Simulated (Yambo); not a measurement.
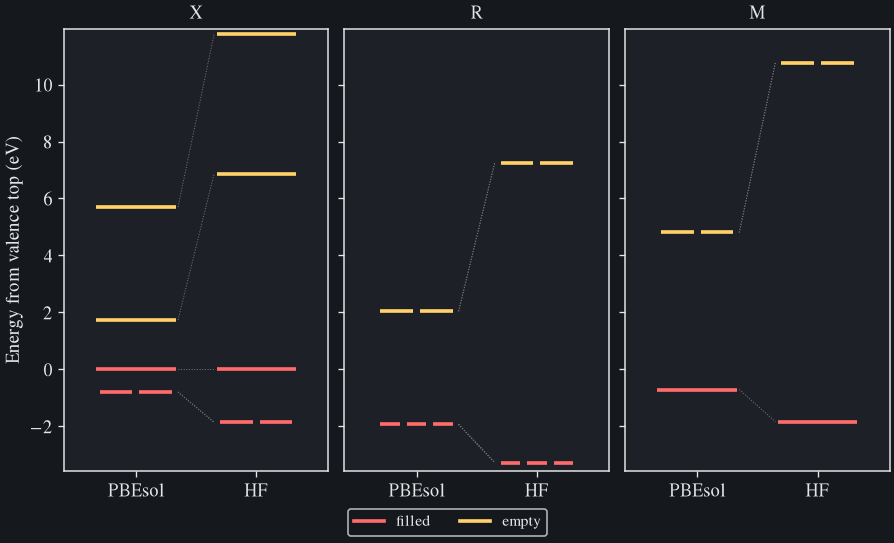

Levels at X, R and M in PBEsol and in HF, each set counted from its own valence top. Only the states that were corrected are drawn, so degenerate partners can be missing.

System: CsCl-type TlBr, space group Pm-3m, 2 atoms in the cell; cubic a = 3.980 Å. Starting point: PBEsol, PseudoDojo 0.4.1 SR PBEsol standard, no spin polarisation, no spin-orbit coupling, 6×6×6 k mesh, 844 eV cutoff, fixed occupations (Yambo). Many-body step: HF with cutoff of exchange and Vxc 62 Ry.

Q: By how much does the gap open?

A: Over the k points that were corrected, the smallest gap goes from 1.74 eV in PBEsol (direct at X) to 6.87 eV in HF (direct at X), a change of +5.13 eV (+296 %).

Q: Is the correction a rigid shift of the empty levels?

A: Counted from the valence top, the lowest empty level moves by +5.13 eV at X, +5.22 eV at R and +5.96 eV at M; over the 20 points that were corrected the shifts run from +5.13 to +6.89 eV: a spread of 1.76 eV on a mean of 5.65 eV, so one scissor shift doesn't describe this level. Only two empty levels a point were corrected, so a higher one could drop under them. The top filled level also moves against the valence top, by −1.34 eV at R.

```csv
k point,PBEsol direct gap (eV),HF direct gap (eV)
X,1.74,6.87
R,3.97,10.54
M,5.52,12.60
```

Hartree-Fock has no screening and overstates gaps by far. The potentials hold a filled d shell without the s and p states of that shell, which can shift GW gaps by tenths of an eV, either way. Spin-orbit coupling is left out, which matters for Tl and Br.

The Yambo run behind this (2 atoms in its input) needed 30 s of wall time on one thread of Arm Neoverse V2. The host was shared, so the time is rough. The ground-state run before it isn't counted.
